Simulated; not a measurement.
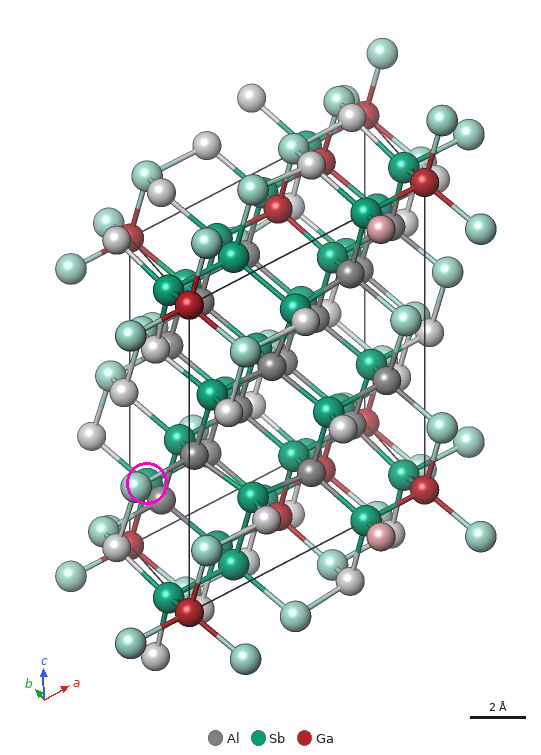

Ball-and-stick representation of a periodic structure, projected slightly off an axis. The lines enclose the simulation cell; boundary atoms appear with their images. Atoms just outside the outline that bond to atoms inside are added, in fainter colours.

Cell constants: a = 10.78 Å, b = 10.78 Å, c = 11.64 Å, α = 89.99°, β = 72.03°, γ = 70.50°.

The composition is Al16Ga3Sb21.

> Which atoms are bonded to Ga?

Four Sb in a tetrahedral arrangement at about 2.7 Å.

> What are the neighbours of Al?

Each Al has four Sb in a tetrahedral arrangement at about 2.7 Å.

> What is the topology of the bonding, in broad terms?

The bonds build a three-dimensional framework.

Provenance: a structure listed in the Materials Project, repeated into a supercell with a point defect put in. The atoms were relaxed in a fixed cell with DFT PBE, scalar-relativistic, plane waves, PAW.

Timing: the PBE relaxation behind this (40 atoms in its input) needed 5.5 min of wall time on 4 threads of Arm Neoverse V2, with a peak memory of 5 GiB. The host was shared, and the program was a development build.
